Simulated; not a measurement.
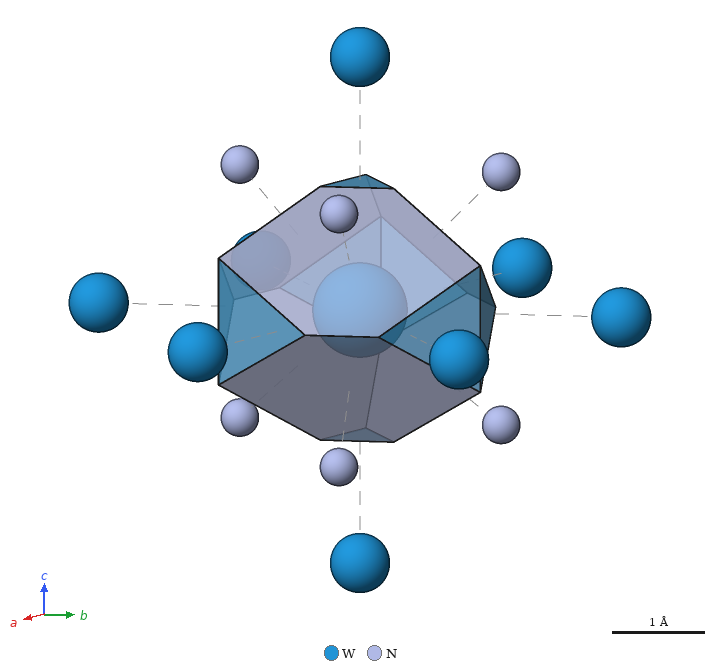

The polyhedron is the computed Voronoi (Dirichlet) cell of the central atom: each face lies in the plane that bisects the line to a neighbour. Central atom: W (1d) in WN; faces take the colour of the neighbour behind them. Source: a calculation's input that goes back to an entry of the Crystallography Open Database (an earlier step may have relaxed or displaced it).

WN, space group P-6m2 (No. 187), a = 2.890 Å, b = 2.890 Å, c = 2.830 Å, α = 90.00°, β = 90.00°, γ = 120.00°

```tsv
site	Wyckoff	x	y	z
W	1d	0.3333	0.6667	0.5000
N	1a	0.0000	0.0000	0.0000
```

What is the volume of this Voronoi cell?

Answer. 10.2 Å³, equal to the mean volume per atom.

Which neighbours share a face with the central atom?

Answer. 6 N (82 % of the solid angle) and 8 W (18 % of the solid angle).

Give the Voronoi index ⟨n3,n4,n5,n6,…⟩ (numbers of faces with 3, 4, 5, 6 … edges).

Answer. 14 faces, index ⟨8,0,0,6⟩.

Cost: the PBEsol single point behind this (2 atoms in its input) took 5.6 s of wall time on one thread (processor not recorded). Command: `dft run input.yaml --threads 1 --pin off --max-ram 1228MiB --backend cpu --events-out ev --progress --plain --runs-dir out`. The program was a development build.
